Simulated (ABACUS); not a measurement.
**Geometry relaxation of GaSb (part 2 of 2)**

Continued. System: GaSb (F-43m, 2 atoms in the cell). Method: Kohn-Sham DFT of a periodic cell, TPSS, SG15 ONCV 1.2 PBE, no spin polarisation (ABACUS 3.10.1); cutoff 1278.93 eV, 5×5×5 k-mesh, fermi-dirac of 0.05 eV. The structure derives from an entry of the Crystallography Open Database.

Geometry of the input (Å; fractional positions):
```
0.0000  3.0590  3.0590
3.0590  0.0000  3.0590
3.0590  3.0590  0.0000
Sb 0.7500  0.7500  0.7500
Ga 0.0000  0.0000  0.0000
```

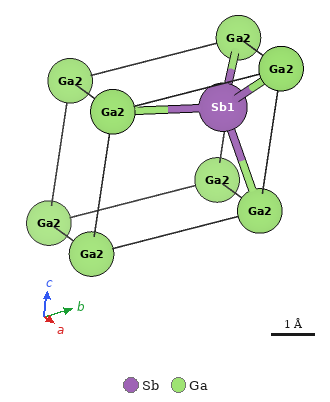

*The geometry at step 1 of the log (ball-and-stick view of the cell of the calculation, seen slightly off an axis; atoms are numbered from 1 in the order of the input).*

## What the program printed, continued
```
----------------------------------------------------------
 E_KohnSham     -271.8829596887      -3699.1574408707
 E_Harris       -271.9171668474      -3699.6228531412
 E_Fermi        0.6908170783         9.3990485411
----------------------------------------------------------

 PW ALGORITHM --------------- ION=   1  ELEC=   6--------------------------------

 Density error is 3.40274827407e-07
                          Error Threshold = 3.73826850915e-08
----------------------------------------------------------
     Energy           Rydberg                 eV
----------------------------------------------------------
 E_KohnSham     -271.8829665458      -3699.1575341660
 E_Harris       -271.8792426808      -3699.1068683838
 E_Fermi        0.6907537236         9.3981865556
----------------------------------------------------------

 PW ALGORITHM --------------- ION=   1  ELEC=   7--------------------------------

 Density error is 4.87244920636e-08
                          Error Threshold = 1.21526724074e-09
----------------------------------------------------------
     Energy           Rydberg                 eV
----------------------------------------------------------
 E_KohnSham     -271.8829671883      -3699.1575429084
 E_Harris       -271.8827504523      -3699.1545940627
 E_Fermi        0.6908653582         9.3997054222
----------------------------------------------------------

 PW ALGORITHM --------------- ION=   1  ELEC=   8--------------------------------

 Density error is 5.63225023334e-09
                          Error Threshold = 1.74016043084e-10
----------------------------------------------------------
     Energy           Rydberg                 eV
----------------------------------------------------------
 E_KohnSham     -271.8829672780      -3699.1575441280
 E_KS(sigma->0) -271.8829186103      -3699.1568819697
 E_Harris       -271.8830176388      -3699.1582293225
 E_band         -15.7642057947       -214.4830232525
 E_one_elec     -138.3738195419      -1882.6723997930
 E_Hartree      83.2511833529        1132.6904588428
 E_xc           -33.4605579860       -455.2542468695
 E_Ewald        -183.2996757676      -2493.9200319917
 E_entropy(-TS) -0.0000973354        -0.0013243165
 E_descf        0.0000000000         0.0000000000
 E_exx          0.0000000000         0.0000000000
 E_Fermi        0.6908996076         9.4001714096
----------------------------------------------------------

 charge density convergence is achieved
 final etot is -3699.1575441 eV
 EFERMI = 9.4001714096 eV

 STATE ENERGY(eV) AND OCCUPATIONS    NSPIN == 1
[... levels at 3 further k points ...]

------------------------------------------------------------------------------------------
 TOTAL-FORCE (eV/Angstrom)
------------------------------------------------------------------------------------------
                       Sb1         0.0000000000         0.0000000000         0.0000000000
                       Ga1         0.0000000000         0.0000000000         0.0000000000
------------------------------------------------------------------------------------------

----------------------------------------------------------------
 TOTAL-STRESS (KBAR)
----------------------------------------------------------------
         8.3726320121         0.0000000000        -0.0000000000
         0.0000000000         8.3726320121         0.0000000000
         0.0000000000        -0.0000000000         8.3726320121
----------------------------------------------------------------
 TOTAL-PRESSURE: 8.372632 KBAR

 Largest gradient in force is 0.000000 eV/A.
 Threshold is 0.010000 eV/A.

 Largest gradient in stress is 8.372632 kbar.
 Threshold is 0.200000 kbar.

 Relaxation is not converged yet!
DIRECT COORDINATES
    atom                   x                   y                   z     mag                  vx                  vy                  vz
taud_Sb1            0.7500000000        0.7500000000        0.7500000000  0.0000        0.0000000000        0.0000000000        0.0000000000
taud_Ga1            0.0000000000        0.0000000000        0.0000000000  0.0000        0.0000000000        0.0000000000        0.0000000000

                          Volume (Bohr^3) = 395.069403
                             Volume (A^3) = 58.543176

 Lattice vectors: (Cartesian coordinate: in unit of a_0)
            +0.000000           +3.081879           +3.081879
            +3.081879           +0.000000           +3.081879
            +3.081879           +3.081879           +0.000000
 Reciprocal vectors: (Cartesian coordinate: in unit of 2 pi/a_0)
            -0.162239           +0.162239           +0.162239
            +0.162239           -0.162239           +0.162239
            +0.162239           +0.162239           -0.162239

 -------------------------------------------
 STEP OF RELAXATION : 2
 -------------------------------------------

[... set-up of the moved cell ...]

 PW ALGORITHM --------------- ION=   2  ELEC=   1--------------------------------
 Notice: Threshold on eigenvalues was too large.
 hsover_error=0.280000 > DRHO=0.000273
 Origin diag ethr = 0.010000
 New diag ethr = 0.000001

 Density error is 0.000009355888
                          Error Threshold = 0.000000974271
----------------------------------------------------------
     Energy           Rydberg                 eV
----------------------------------------------------------
 E_KohnSham     -271.8360049305      -3698.5185886115
 E_Harris       -271.8805040052      -3699.1240295827
 E_Fermi        0.6642184986         9.0371562984
----------------------------------------------------------

[... 3 further cycles ...]
 PW ALGORITHM --------------- ION=   2  ELEC=   5--------------------------------

 Density error is 0.000000001679
                          Error Threshold = 0.000000000122
----------------------------------------------------------
     Energy           Rydberg                 eV
----------------------------------------------------------
 E_KohnSham     -271.8831932929      -3699.1606192182
 E_KS(sigma->0) -271.8831269521      -3699.1597166059
 E_Harris       -271.8831932799      -3699.1606190421
 E_band         -16.3209039493       -222.0572902213
 E_one_elec     -140.5527656115      -1912.3184819750
 E_Hartree      84.0477054204        1143.5276975432
 E_xc           -33.4390965560       -454.9622491336
 E_Ewald        -181.9389038643      -2475.4057804281
 E_entropy(-TS) -0.0001326815        -0.0018052247
 E_descf        0.0000000000         0.0000000000
 E_exx          0.0000000000         0.0000000000
 E_Fermi        0.6631219752         9.0222373321
----------------------------------------------------------

 charge density convergence is achieved
 final etot is -3699.16061921822 eV
 EFERMI = 9.02223733205 eV

 STATE ENERGY(eV) AND OCCUPATIONS    NSPIN == 1
[... levels at 3 further k points ...]

------------------------------------------------------------------------------------------
 TOTAL-FORCE (eV/Angstrom)
------------------------------------------------------------------------------------------
                       Sb1         0.0000000000         0.0000000000         0.0000000000
                       Ga1         0.0000000000         0.0000000000         0.0000000000
------------------------------------------------------------------------------------------

----------------------------------------------------------------
 TOTAL-STRESS (KBAR)
----------------------------------------------------------------
        -0.6961567802         0.0000000000         0.0000000000
        -0.0000000000        -0.6961567802         0.0000000000
        -0.0000000000         0.0000000000        -0.6961567802
----------------------------------------------------------------
 TOTAL-PRESSURE: -0.696157 KBAR

 Largest gradient in force is 0.000000 eV/A.
 Threshold is 0.010000 eV/A.

 Largest gradient in stress is 0.696157 kbar.
 Threshold is 0.200000 kbar.

 Relaxation is not converged yet!
DIRECT COORDINATES
    atom                   x                   y                   z     mag                  vx                  vy                  vz
taud_Sb1            0.7500000000        0.7500000000        0.7500000000  0.0000        0.0000000000        0.0000000000        0.0000000000
taud_Ga1            0.0000000000        0.0000000000        0.0000000000  0.0000        0.0000000000        0.0000000000        0.0000000000

                          Volume (Bohr^3) = 394.380309
                             Volume (A^3) = 58.441062

 Lattice vectors: (Cartesian coordinate: in unit of a_0)
            -0.000000           +3.080086           +3.080086
            +3.080086           +0.000000           +3.080086
            +3.080086           +3.080086           +0.000000
 Reciprocal vectors: (Cartesian coordinate: in unit of 2 pi/a_0)
            -0.162333           +0.162333           +0.162333
            +0.162333           -0.162333           +0.162333
            +0.162333           +0.162333           -0.162333

 -------------------------------------------
 STEP OF RELAXATION : 3
 -------------------------------------------

[... set-up of the moved cell ...]

 PW ALGORITHM --------------- ION=   3  ELEC=   1--------------------------------
 Notice: Threshold on eigenvalues was too large.
 hsover_error=0.280000 > DRHO=0.000006
 Origin diag ethr = 0.010000
 New diag ethr = 0.000000

 Density error is 0.000004793073
                          Error Threshold = 0.000000021104
----------------------------------------------------------
     Energy           Rydberg                 eV
----------------------------------------------------------
 E_KohnSham     -271.8831860302      -3699.1605204050
 E_Harris       -271.8735362154      -3699.0292279386
 E_Fermi        0.6647950194         9.0450002654
----------------------------------------------------------

[... 2 further cycles ...]
 PW ALGORITHM --------------- ION=   3  ELEC=   4--------------------------------

 Density error is 0.000000004263
                          Error Threshold = 0.000000000227
----------------------------------------------------------
     Energy           Rydberg                 eV
----------------------------------------------------------
 E_KohnSham     -271.8831948031      -3699.1606397661
 E_KS(sigma->0) -271.8831283359      -3699.1597354337
 E_Harris       -271.8831039675      -3699.1594038851
 E_band         -16.2781377459       -221.4754261727
 E_one_elec     -140.3828344191      -1910.0064494900
 E_Hartree      83.9853164406        1142.6788519248
 E_xc           -33.4407353633       -454.9845462510
 E_Ewald        -182.0448085269      -2476.8466872851
 E_entropy(-TS) -0.0001329344        -0.0018086648
 E_descf        0.0000000000         0.0000000000
 E_exx          0.0000000000         0.0000000000
 E_Fermi        0.6651547524         9.0498946851
----------------------------------------------------------

 charge density convergence is achieved
 final etot is -3699.16063976614 eV
 EFERMI = 9.04989468508 eV

 STATE ENERGY(eV) AND OCCUPATIONS    NSPIN == 1
 1/3 kpoint (Cartesian) = 0.00000 0.00000 0.00000 (5961 pws)
       1     -19.590321       0.016000
       2     -19.590321       0.016000
       3     -19.590321       0.016000
       4     -19.565774       0.016000
       5     -19.565774       0.016000
       6      -5.859320       0.016000
       7      -5.859320       0.016000
       8      -5.859320       0.016000
       9      -5.813697       0.016000
      10      -5.813697       0.016000
      11      -2.469221       0.016000
      12       8.994255       0.012042
      13       8.995256       0.011982
      14       8.995256       0.011982
      15       8.995256       0.011982
      16      11.880884       0.000000
      17      11.880884       0.000000
      18      11.880884       0.000000

 2/3 kpoint (Cartesian) = 0.03247 0.03247 0.03247 (5955 pws)
       1     -19.590085       0.128000
       2     -19.589289       0.128000
       3     -19.589289       0.128000
       4     -19.565539       0.128000
       5     -19.565539       0.128000
       6      -5.869384       0.128000
       7      -5.855022       0.128000
       8      -5.855022       0.128000
       9      -5.814125       0.128000
      10      -5.814125       0.128000
      11      -2.071400       0.128000
      12       5.761589       0.128000
      13       8.483954       0.127998
      14       8.483954       0.127998
      15       9.968148       0.000000
      16      12.562998       0.000000
      17      12.562998       0.000000
      18      13.475668       0.000000

 3/3 kpoint (Cartesian) = 0.06493 0.06493 0.06493 (5963 pws)
       1     -19.589715       0.128000
       2     -19.587757       0.128000
       3     -19.587757       0.128000
       4     -19.565020       0.128000
       5     -19.565020       0.128000
       6      -5.885133       0.128000
       7      -5.849233       0.128000
       8      -5.849233       0.128000
       9      -5.813691       0.128000
      10      -5.813691       0.128000
      11      -1.123455       0.128000
      12       3.150729       0.128000
      13       7.938578       0.128000
      14       7.938578       0.128000
      15       9.508739       0.000013
      16      12.879511       0.000000
      17      12.879511       0.000000
      18      15.730314       0.000000

------------------------------------------------------------------------------------------
 TOTAL-FORCE (eV/Angstrom)
------------------------------------------------------------------------------------------
                       Sb1         0.0000000000         0.0000000000         0.0000000000
                       Ga1         0.0000000000         0.0000000000         0.0000000000
------------------------------------------------------------------------------------------

----------------------------------------------------------------
 TOTAL-STRESS (KBAR)
----------------------------------------------------------------
         0.0164741204        -0.0000000000         0.0000000000
         0.0000000000         0.0164741204        -0.0000000000
         0.0000000000         0.0000000000         0.0164741204
----------------------------------------------------------------
 TOTAL-PRESSURE: 0.016474 KBAR

 Largest gradient in force is 0.000000 eV/A.
 Threshold is 0.010000 eV/A.

 Largest gradient in stress is 0.016474 kbar.
 Threshold is 0.200000 kbar.

 Relaxation is converged!

 --------------------------------------------
 !FINAL_ETOT_IS -3699.1606397661416850 eV
 --------------------------------------------
```

## Trajectory as extended XYZ (Å, eV, eV/Å), 3 frames, from step=0 to step=2
```
2
Lattice="0.0000 3.0590 3.0590 3.0590 0.0000 3.0590 3.0590 3.0590 0.0000" Properties=species:S:1:pos:R:3:forces:R:3 step=0 energy=-3699.15754 pressure_GPa=0.84
Sb    4.5885    4.5885    4.5885    0.0000   0.0000   0.0000
Ga    0.0000    0.0000    0.0000    0.0000   0.0000   0.0000
2
Lattice="0.0000 3.0819 3.0819 3.0819 0.0000 3.0819 3.0819 3.0819 0.0000" Properties=species:S:1:pos:R:3:forces:R:3 step=1 energy=-3699.16062 pressure_GPa=-0.07
Sb    4.6228    4.6228    4.6228    0.0000   0.0000   0.0000
Ga    0.0000    0.0000    0.0000    0.0000   0.0000   0.0000
2
Lattice="-0.0000 3.0801 3.0801 3.0801 0.0000 3.0801 3.0801 3.0801 0.0000" Properties=species:S:1:pos:R:3:forces:R:3 step=2 energy=-3699.16064 pressure_GPa=0.00
Sb    4.6201    4.6201    4.6201    0.0000   0.0000   0.0000
Ga    0.0000    0.0000    0.0000    0.0000   0.0000   0.0000
```

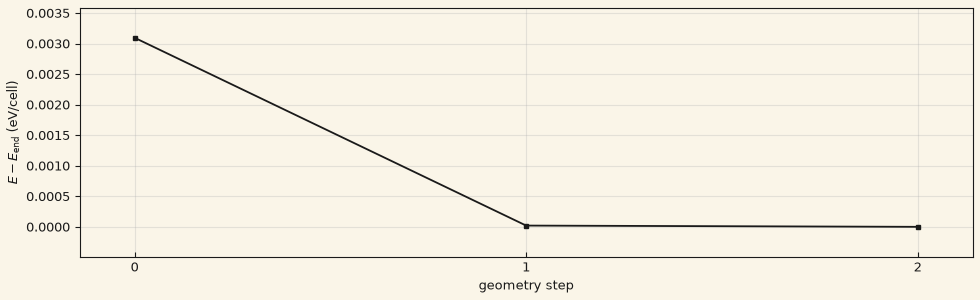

*Progress of the relaxation, step by step (steps are counted from 0).*

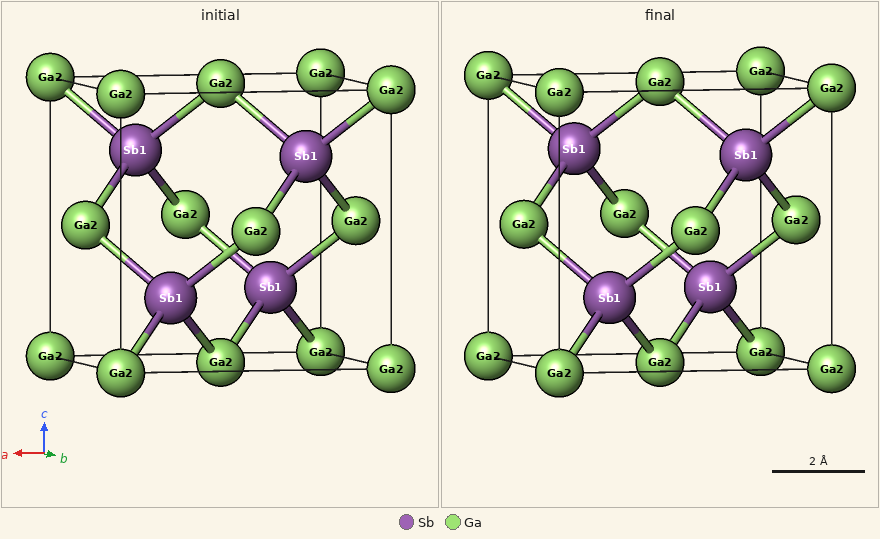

*Before (left) and after (right) the relaxation, at one scale (ball-and-stick view of the cell 4 times as large as that of the calculation, set on its symmetry axes, seen at an oblique angle).*

The atoms keep their places relative to the cell (all moves are under 0.005 Å). The drawn cell changes as follows: a = b = c 6.118 → 6.160 Å (+0.7 %); the volume changes by +2.1 %. Distances before and after: Sb1–Ga2 2.649 → 2.667 Å. The space group stays F-43m (No. 216). After 2 geometry steps the energy has fallen by 3.1 meV per cell of the calculation. All forces vanish by symmetry, so only the cell relaxes. The pressure goes from 0.84 to 0.00 GPa. (Atoms are counted from 1 in the order of the input.)

Command: `OMP_NUM_THREADS=1 mpirun -np 4 abacus > log`.
